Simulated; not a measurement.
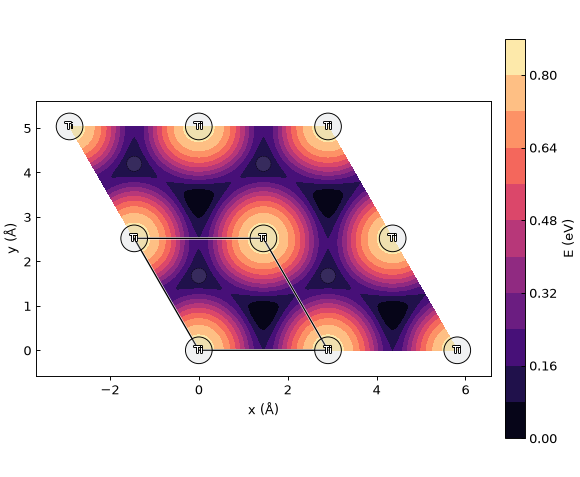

Energy landscape of Cl on a Ti(111) slab cut from the Fm-3m phase, its upper half relaxed before the scan (12 atoms of substrate and one adsorbate in a 2 × 2 cell). Cl is moved over the surface cell; relaxed at each place: the height of the adsorbate's atoms; substrate rigid; the origin of the map has the adsorbate above Ti9. Places are given modulo a cell vector. The map is drawn in real space over the plane of the surface. The scan uses a 6 × 6 grid; 10 points were computed and 26 follow by symmetry. Places are given in fractions of the 1 × 1 surface cell. All energies are given in eV relative to the lowest grid point. All numbers below come from DFT PBE, scalar-relativistic, plane waves, PAW. Settings: cutoff 420 eV, k-mesh 6×6×1, gaussian smearing 0.1 eV, no spin polarisation.

In the figure: filled contours, labelled circles for the atoms of the top layer and small ones for the second layer, the outline of one cell of the 2 × 2 shown. Between grid points the surface is interpolated. 

### Describe this landscape.

The lowest grid point is at a threefold hollow over a third-layer Ti atom, (4/6, 2/6) of the cell vectors. A higher local minimum lies near a threefold hollow over a second-layer Ti atom, (2/6, 4/6) of the cell vectors (0.09 eV above the lowest at that grid point). The highest grid point, the top site over a surface Ti atom, (0/6, 0/6) of the cell vectors, lies 0.85 eV above the lowest. On the interpolated surface the easiest way out of the lowest well to the well at a threefold hollow over a second-layer Ti atom, (2/6, 4/6) of the cell vectors passes a barrier of about 0.16 eV. At the lowest point the adsorbate has 3 Ti at 2.49 Å as nearest neighbours, at the highest 1 Ti at 2.27 Å. Its relaxed height above the top atom is 1.84 Å at the lowest and 2.27 Å at the highest point.

The input of one point:

```yaml
crystal:
  lattice:
    - [5.8150893858, 0.0, 0.0]
    - [-2.9075446929, 5.0360151334, 0.0]
    - [0.0, 0.0, 19.9935258367]
  atoms:
    - { symbol: Ti, position: [0.3333333333, 0.1666666667, 0.2000647626] }
    - { symbol: Ti, position: [0.3333333333, 0.6666666667, 0.2000647626] }
    - { symbol: Ti, position: [0.8333333333, 0.1666666667, 0.2000647626] }
    - { symbol: Ti, position: [0.8333333333, 0.6666666667, 0.2000647626] }
    - { symbol: Ti, position: [0.1666666667, 0.3333333333, 0.3124429305] }
    - { symbol: Ti, position: [0.1666666667, 0.8333333333, 0.3124429305] }
    - { symbol: Ti, position: [0.6666666667, 0.3333333333, 0.3124429305] }
    - { symbol: Ti, position: [0.6666666667, 0.8333333333, 0.3124429305] }
    - { symbol: Ti, position: [0.0, 0.0, 0.4248138075] }
    - { symbol: Ti, position: [0.0, 0.5, 0.4248138075] }
    - { symbol: Ti, position: [0.5, 0.0, 0.4248138075] }
    - { symbol: Ti, position: [0.5, 0.5, 0.4248138075] }
    - { symbol: Cl, position: [0.3333333333, 0.1666666667, 0.5071744559] }
basis:
  ecutwfc: 420
kpoints:
  mp_grid: { grid: [6, 6, 1] }
hamiltonian:
  xc: pbe
  pseudopotentials: { kind: paw, paw: { folder: soft_1 } }
scf:
  occupations: { method: gaussian, width: 0.1 }
output:
  forces: true
  eigenvalues: true
relax:
  adjacent_minimum: "off"
  f_tol: 0.025
  max_steps: 16
  constraints:
    - { sites: [0, 1, 2, 3, 4, 5, 6, 7, 8, 9, 10, 11] }
    - { sites: [12], fix: xy }
efield:
  axis: 3
  dipole_correction: true
  ramp_width: 0.04
```

Each point was launched as `dft run input.yaml --threads 2 --pin off --max-ram 6144MiB --backend cpu --events-out ev --progress --plain --runs-dir out`. Time for the 10 points that were run: 35 min on 2 threads of Arm Neoverse N1, on a shared host.
